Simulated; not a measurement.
Single-point calculation of H₂O

- system: H₂O (molecule in a box, 3 atoms in the cell)
- method: DFT PBE+D3(BJ), scalar-relativistic, plane waves, PAW, no spin polarisation

The structure derives from an entry of the Crystallography Open Database. It belongs to a series of runs on one base structure; here: the molecular layer at its places in the relaxed adsorbed structure. Figures and captions count atoms from 1; the log counts them from 0 in places.

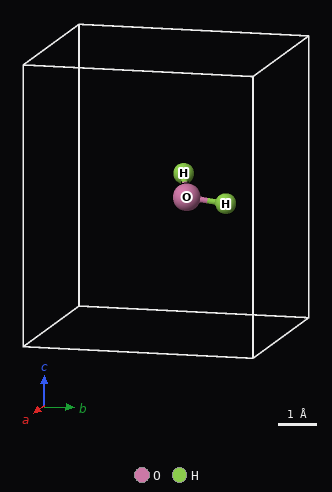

The input geometry (ball-and-stick view of the cell of the calculation, with the vacuum cut short, seen slightly off an axis). Near neighbours in the crystal (not all of them lie inside the picture): O has 2 H at 0.97 to 1.07 Å; H has 1 O at 0.97 to 1.07 Å.

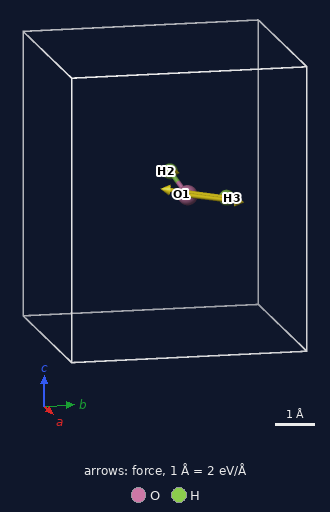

Forces on the atoms as yellow arrows (ball-and-stick view of the cell of the calculation, with the vacuum cut short, seen slightly off an axis; atoms are numbered from 1 in the order of the input). The largest act on H3 (3.56 eV/Å); O1 (3.04 eV/Å). The geometry is not a stationary point of this energy.

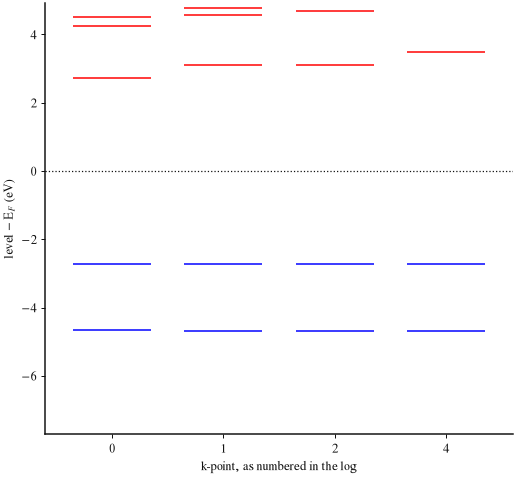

Kohn–Sham levels near the Fermi level (dotted) at the few k-points that the log prints; levels within 0.02 eV of each other stand side by side. Among these points the highest filled and lowest empty levels are 5.44 eV apart, which is the gap on the mesh.

These pictures come from the run below.

**Input file**
```yaml
crystal:
  lattice:
    - [5.7979972723, 0.0, 0.0]
    - [0.0, 6.2972451003, 0.0]
    - [0.0, 0.0, 26.7357618597]
  atoms:
    - { symbol: O, position: [0.5134433613, -0.4065104206, 0.6551907059] }
    - { symbol: H, position: [0.3763640726, -0.4529763473, 0.6731462181] }
    - { symbol: H, position: [0.5035519411, -0.2387153872, 0.6503318545] }
basis:
  ecutwfc: 420
kpoints:
  mp_grid: { grid: [3, 3, 1] }
hamiltonian:
  xc: pbe
  dispersion: d3bj
scf:
  occupations: { method: gaussian, width: 0.05 }
output:
  forces: true
  eigenvalues: true
  write_density: true
  volumetric_format: npy
efield:
  axis: 3
  dipole_correction: true
  ramp_width: 0.04
```

Launch command:
```bash
dft run input.yaml --threads 4 --pin off --max-ram 10240MiB --backend cpu --events-out ev --progress --plain --runs-dir out
```

**Output**
```
Engine: dft, aarch64-unknown-linux-gnu
Pseudopotentials: kind: paw
Pseudopotential: O, paw, valence charge 6, recommended cutoff 420 eV (normal), O.paw
Pseudopotential: H, paw, valence charge 1, recommended cutoff 420 eV (normal), H.paw
Functional definition: PBE
  parameter kappa = 0.804
  parameter beta = 0.06672455060314922
  exchange = pbe_x(kappa = kappa, mu = beta*pi^2/3)
  correlation = pbe_c(beta = beta)
Crystal: 3 atoms, lattice volume = 976.160 Å³
Basis set: ecut = 420 eV, 19075 PW (Γ), exchange–correlation on 80×90×360 points (8 copies of the dense FFT grid, shifted against one another)
Bands: 8, of which v1, the nominal top of the filled ones, is band 4 counted from 1 (3 counted from 0)
Symmetry: 1 space group operations
Space group: P1 (ITA 1), of the structure as read, at distance tolerance 9.9e-5 Å
k-points: 5 of 9 (time reversal used)
Non-local potential: O, projectors of the file, l = 0: 2, l = 1: 2, l = 2: 1
Non-local potential: H, projectors of the file, l = 0: 2, l = 1: 1
PAW form: soft (Blöchl's): semilocal exchange-correlation on the pseudo side does not see the compensation charge
PAW one-centre angular grid: O, 110 points (default); XC on 64 Gauss nodes
PAW one-centre angular grid: H, 110 points (default); XC on 64 Gauss nodes
Initial density: superposition of atomic densities (neutral atoms: chi_scale 0, normalization atom), corrected by the library's trained network
Initial wavefunctions: pseudopotential atomic-orbital guess
Functional: x = pbe(κ = 0.804, μ = 0.2195149727645171), c = pbe(β = 0.06672455060314922)
SCF iter   1: F=—  HF=-599.043170 eV  |F-HF|=—  |Δ(HF+E_count)|=         —  Δρ=5.10e-4  dr2=3.97e-3  ethr=1.77e-3  p=0.097 e·Å  D=1.80e-2 V/Å  ΔV_dip=-0.48 eV  dr2_dipole=2.01e-6  V_vac-E_F(+/−)=4.30/4.78 eV  ⟨swp⟩=8.0  Hψ=414  notcnv=0
efield: sawtooth ramp at fractional position 0.1417 (placed from the atoms, in the widest stretch of the axis that holds none; the zero of the levels goes with the place), width 0.0400; the density the first Hamiltonian is built on has a dipole p = 0.097 e·Å; the dipole correction subtracts the counter field D = 1.80e-2 V/Å, which shifts the + side's vacuum level by -0.48 eV against the − side's; the planar-averaged density in the ramp window peaks in size at 6.4e-7 e/Å³
preconditioner: auto → Resta (q_TF=auto, 1.225 Å⁻¹)  ε∞=1.1  [insulator: Δε(μ)=5.484 eV  Ē_g=9.803 eV  σ=0.050 eV  W_gap=1.00  n_scr=34 (ndim 8)  ℏωp=2.9 eV  f_vac=0.907  D(μ)=0.00/eV (n_scr^D=0)  ε∞_Penn≈1.1  vacuum switching on, ρ_ref=7.0e-3 e/Å³]
SCF iter   2: F=—  HF=-599.042316 eV  |F-HF|=—  |Δ(HF+E_count)|=   8.54e-4  Δρ=2.93e-4  dr2=5.53e-4  ethr=4.96e-5  p=0.100 e·Å  D=1.85e-2 V/Å  ΔV_dip=-0.49 eV  dr2_dipole=1.14e-6  V_vac-E_F(+/−)=4.23/4.73 eV  ⟨swp⟩=2.0  Hψ=114  notcnv=0
SCF iter   3: F=—  HF=-599.042476 eV  |F-HF|=—  |Δ(HF+E_count)|=   1.60e-4  Δρ=9.08e-5  dr2=1.38e-4  ethr=6.91e-6  p=0.101 e·Å  D=1.88e-2 V/Å  ΔV_dip=-0.50 eV  dr2_dipole=3.21e-7  V_vac-E_F(+/−)=4.23/4.73 eV  ⟨swp⟩=2.0  Hψ=73  notcnv=0
SCF iter   4: F=—  HF=-599.042581 eV  |F-HF|=—  |Δ(HF+E_count)|=   1.05e-4  Δρ=4.96e-5  dr2=1.94e-5  ethr=1.72e-6  p=0.103 e·Å  D=1.91e-2 V/Å  ΔV_dip=-0.51 eV  dr2_dipole=1.39e-9  V_vac-E_F(+/−)=4.21/4.72 eV  ⟨swp⟩=2.6  Hψ=79  notcnv=0
SCF iter   5: F=—  HF=-599.042584 eV  |F-HF|=—  |Δ(HF+E_count)|=   3.01e-6  Δρ=7.20e-6  dr2=2.60e-7  ethr=2.42e-7  p=0.103 e·Å  D=1.91e-2 V/Å  ΔV_dip=-0.51 eV  dr2_dipole=4.66e-10  V_vac-E_F(+/−)=4.21/4.72 eV  ⟨swp⟩=2.0  Hψ=56  notcnv=0
SCF iter   6: F=-599.042589 eV  HF=-599.042588 eV  |F-HF|=1.82e-7  |Δ(HF+E_count)|=   4.37e-6  Δρ=1.72e-6  dr2=1.17e-8  ethr=1.25e-9  p=0.103 e·Å  D=1.91e-2 V/Å  ΔV_dip=-0.51 eV  dr2_dipole=3.45e-11  V_vac-E_F(+/−)=4.21/4.72 eV  ⟨swp⟩=12.2  Hψ=317  notcnv=0
SCF 1 converged in 6 iterations: F = -599.042589 eV  dr2 = 1.17e-8
  greatest PAW one-centre occupation: 0.865 electrons in one spin orbital (limit 2), on the O atom at site 0 (counted from 0), in its partial waves of l = 0
SCF converged after 6 iterations
Free energy (F): -599.042589 eV
Harris-Foulkes:  -599.042588 eV  (|F-HF|=1.82e-7)
Internal energy: -599.042589 eV  (E = F + TS)
E sigma→0 (E₀):  -599.042589 eV
Fermi energy:    -4.319763 eV
Dipole field:    D = 0.019112 V/Å  (p = 0.103103 e·Å, saw-weighted, corrected)
Work function:   Φ+ = 4.2085 eV   Φ− = 4.7195 eV
Levels:          The Fermi level and band energies are counted from a zero that moves with the ramp; work functions are not
--- Per-component energies (eV) ---
  E_band       = -106.869056
  E_kinetic    = 199.305715
  E_local      = -1467.820906  (includes V_loc(G=0)·N_el)
  E_nonlocal   = 51.125570
  E_hartree    = 631.181172
  E_xc         = -89.911889
  E_vxc        = -114.811758  (∫ρ·V_xc dr)
  E_paw        = -159.154085  (= ΣΔE_a)
  E_vpaw       = -37.052547  (= ΣTr[D̂ρ^β])
  E_aug_tail   = 0.000094  (compensation charges beyond the density's cutoff)
  E_efield     = 0.000985  (sawtooth field / dipole correction)
  E_vefield    = 0.022047  (∫n·V_field dr)
  E_ewald      = 236.242165
  E_disp       = -0.011410  (pairwise vdW)
  E_smearing   = -0.000000  (= −TS)
  E_closure    = 0.000000  (closes the sum)
  Σ components = -599.042589   (vs F -599.042589, Δ=0.00e0)
--- Forces (eV/Å), atoms counted from 1 ---
  atom   1  O      0.17305788     2.99854554    -0.49020275
  atom   2  H      0.00809286     0.50955260    -0.11401475
  atom   3  H     -0.18110245    -3.50802004     0.60417038
  max |Σ_I F_I| component: 7.81e-5 eV/Å
--- Band table (eV; the first three rows and the last of 5) ---
  k-point 0: bands = ["-24.6614", "-12.7323", "-8.9907", "-7.0404", "-1.6004", "-0.0627", "0.1962", "0.6391"]
  k-point 1: bands = ["-24.6613", "-12.7342", "-8.9939", "-7.0395", "-1.2064", "0.2451", "0.4472", "0.6495"]
  k-point 2: bands = ["-24.6613", "-12.7332", "-8.9977", "-7.0433", "-1.2070", "0.3746", "0.6164", "0.7561"]
  k-point 4: bands = ["-24.6612", "-12.7351", "-9.0007", "-7.0423", "-0.8331", "0.6243", "0.8966", "1.1314"]
```

**Key numbers**

| quantity | value |
| --- | --- |
| outcome | converged |
| electrons treated | 8 |
| free energy | −599.0426 eV |
| Fermi energy | −4.320 eV |
| gap on the k-point mesh | 5.44 eV |
| largest force (length of the vector) | 3.564 eV/Å |
| hardware | 4 threads of Arm Neoverse V1, 24 GiB of memory available, shared host |
| wall time | 1.9 s (CPU time 6.9 s) |
| peak memory | 0.79 GiB |
